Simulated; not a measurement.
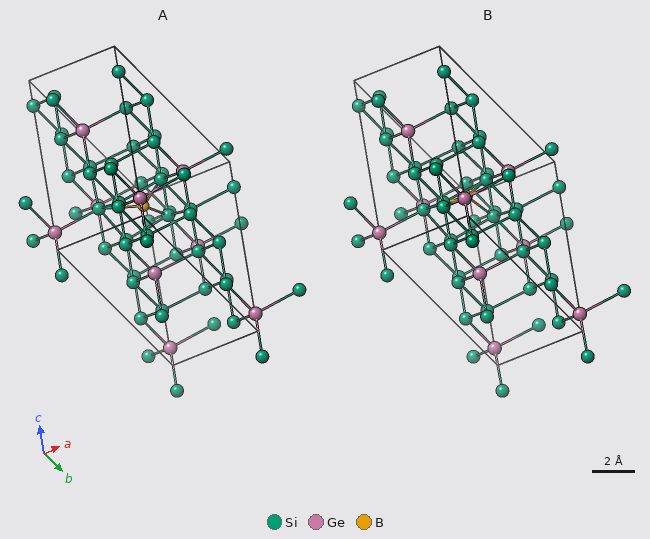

Two geometries of a defect cell of composition Si$_{28}$Ge$_{4}$B (cell charge +1), drawn at one scale. One is the start of a relaxation, the other its converged end. A ball-and-stick model of the cell of the calculation (origin shifted), seen from a free direction.

Level of theory: DFT PBE, scalar-relativistic, plane waves, PAW. Settings: plane-wave cutoff 420 eV; k-point mesh 3 × 3 × 3; occupations gaussian; smearing width 0.02 eV; no spin polarisation; atoms relaxed in a fixed cell; force threshold 0.025 eV/Å; at most 45 steps.

Which one is relaxed?

Structure B is the relaxed one. Case: B interstitial, charge +1, atoms relaxed at the host's cell. After 4 accepted moves (5 points after the start) the energy has fallen by 0.237 eV per cell of the calculation. The largest force component goes from 0.42 to 0.021 eV/Å. 1 step only repeated the SCF at the same geometry. The largest move is that of the B atom, 0.54 Å along +c. By element the largest moves are B 0.54 Å, Si 0.06 Å, Ge 0.03 Å. The lattice vectors keep their values. Some distances before and after: B–Si 2.181 → 2.212 Å, Si–Si 2.400 → 2.373 Å, Si–Si 2.360 → 2.375 Å, Si–Si 2.387 → 2.401 Å. Bond angles that change, for instance: Ge–Si–B 151.9° → 168.3°, Si–Si–B 99.5° → 83.3°, Si–Si–B 61.1° → 67.7°.

Limits of the set-up: the cell is charged, on a uniform background, and energies carry no finite-size correction.

Run time: the PBE relaxation behind this (33 atoms in its input) needed 2.2 min of wall time on 4 threads of Arm Neoverse V1, with a peak memory of 1.9 GiB. Launch command: `dft run input.yaml --threads 4 --pin off --max-ram 10240MiB --backend cpu --events-out ev --progress --plain --runs-dir out`. The machine was shared with other jobs. The program was a development build.
